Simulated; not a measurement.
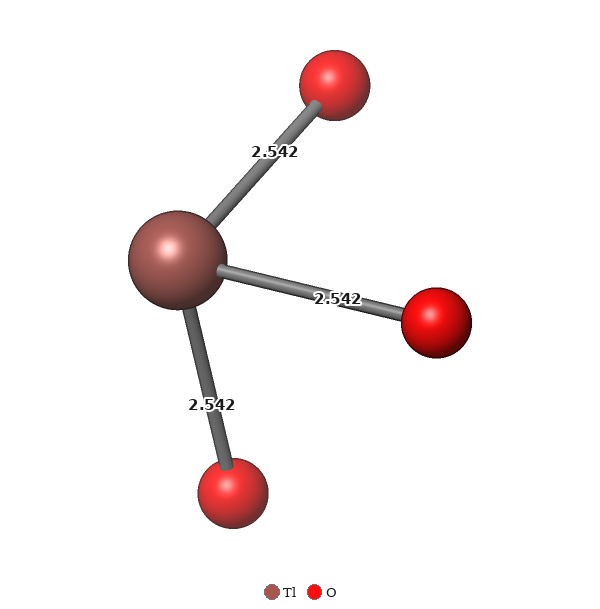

The surroundings of site Tl1 (at 0.333, 0.667, 0.955) in Tl2O (R-3m), with bond lengths in Å.

Origin of the cell: a calculation's input that goes back to an entry of the Crystallography Open Database (an earlier step may have relaxed or displaced it).

```yaml
crystal:
  lattice:
    - [3.54017, 0.00000, 0.00000]
    - [-1.77009, 3.06588, 0.00000]
    - [0.00000, 0.00000, 39.49558]
  atoms:
    - { symbol: Tl, position: [0.33333, 0.66667, 0.95511] }
    - { symbol: Tl, position: [0.00000, 0.00000, 0.71156] }
    - { symbol: Tl, position: [0.33333, 0.66667, 0.78795] }
    - { symbol: Tl, position: [0.00000, 0.00000, 0.87872] }
    - { symbol: O, position: [0.66667, 0.33333, 0.74982] }
    - { symbol: O, position: [0.66667, 0.33333, 0.91685] }
    - { symbol: Tl, position: [0.00000, 0.00000, 0.28844] }
    - { symbol: Tl, position: [0.66667, 0.33333, 0.04489] }
    - { symbol: Tl, position: [0.00000, 0.00000, 0.12128] }
    - { symbol: Tl, position: [0.66667, 0.33333, 0.21205] }
    - { symbol: O, position: [0.33333, 0.66667, 0.08315] }
    - { symbol: O, position: [0.33333, 0.66667, 0.25018] }
    - { symbol: Tl, position: [0.66667, 0.33333, 0.62177] }
    - { symbol: Tl, position: [0.33333, 0.66667, 0.37823] }
    - { symbol: Tl, position: [0.66667, 0.33333, 0.45461] }
    - { symbol: Tl, position: [0.33333, 0.66667, 0.54539] }
    - { symbol: O, position: [0.00000, 0.00000, 0.41648] }
    - { symbol: O, position: [0.00000, 0.00000, 0.58352] }
```

Bond valence s = exp((R0 − d)/b), R0 fitted to published crystal structures with b = 0.37 Å; R0 in Å: Tl+–O 2.122; Tl3+–O 2.009.

Question: Which oxidation state of Tl do these bonds support?

Answer: With the Tl+ parameters the computed sum is 3 × 0.321 = 0.96. With the Tl3+ parameters the computed sum is 3 × 0.237 = 0.71. The sum matches its own assumption best for Tl+, which also balances the formula's charge.

Question: And over the whole structure?

Answer:
| site | x, y, z | formal valence | bond-valence sum | difference |
| --- | --- | --- | --- | --- |
| Tl1 | 0.333, 0.667, 0.955 | +1 | 0.97 | -0.03 |
| Tl2 | 0.333, 0.667, 0.788 | +1 | 0.98 | -0.02 |
| O1 | 0.667, 0.333, 0.750 | −2 | 1.95 | -0.05 |

These sums include all anions within 5 Å. The global instability index (root mean square of the differences over all atoms) is 0.03 v.u.: little strain. The cell was not relaxed for this table, and a volume that is off by a few per cent shifts all sums together.

Timing: the r2SCAN single point behind this (6 atoms in its input) needed 4.1 min on one thread of Arm Neoverse V2. The command was `dft run input.yaml --threads 1 --pin off --max-ram 2560MiB --backend cpu --events-out ev --progress --plain --runs-dir out`. The host was shared, so the time is rough. The program was a development build.
